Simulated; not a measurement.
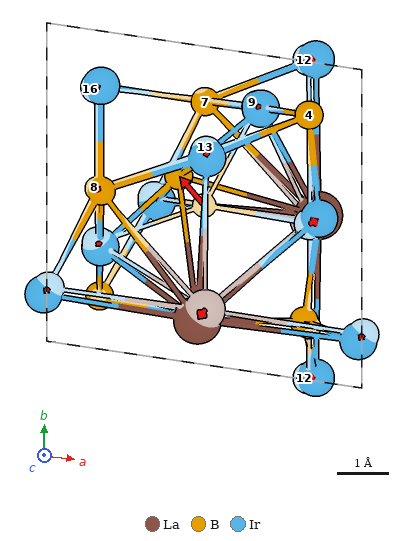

This is a relaxation of a defect cell of composition La2B6Ir9. The starting structure is drawn faded, the final one solid; red arrows show the displacements, at their true length.

The picture is a ball-and-stick view of the cell of the calculation (origin shifted), seen along the c axis.

Atoms near the defect were shaken at random by about 0.03 Å in each direction, so part of the fall in energy undoes that.

These are results of DFT PBE, scalar-relativistic, plane waves, PAW, not measurements. (plane-wave cutoff 420 eV; k-point mesh 4 × 4 × 4; occupations gaussian; smearing width 0.05 eV; mesh shifted by (0.5, 0.5, 0.5); no spin polarisation; atoms relaxed in a fixed cell; force threshold 0.03 eV/Å; at most 40 steps)

Q: Atoms of which element are displaced furthest, and by how much?

A: Boron: up to 0.78 Å, against 0.32 Å for lanthanum.

Q: Describe the change and its energy.

A: Over 17 accepted moves (20 points after the start) the energy falls by 0.785 eV per cell of the calculation. Largest force component: 1.8 eV/Å at the start, 0.012 eV/Å at the end. The line search rejected the trial steps at points 8, 17, 18 of the run, counted from 0. The forces were under the threshold at step 4 (counted from 0), but the run went on from there. A B atom moves most: 0.78 Å along [−1 1 0]. Largest moves by element: B 0.78 Å, La 0.32 Å, Ir 0.26 Å. The cell doesn't change. Near-neighbour distances that change, for instance: B–Ir 2.251 → 3.068 Å, B–La 4.550 → 3.756 Å, B–Ir 2.276 → 3.066 Å, B–La 4.488 → 3.757 Å. Near contacts open, among them: B–Ir (2.25 → 3.07 Å), B–Ir (2.28 → 3.07 Å). Bond angles that change, for instance: Ir–B–Ir 138.3° → 176.8°, Ir–B–Ir 139.0° → 174.3°, B–Ir–B 179.6° → 151.7°. The run took 2.3 min on 8 threads of AMD EPYC 9R45 96-Core Processor (Zen 5) (shared host), peak memory 1.9 GiB.

Limits of the set-up: the periodic images lie only 6.4 Å apart, so the values are limited by the cell's size.
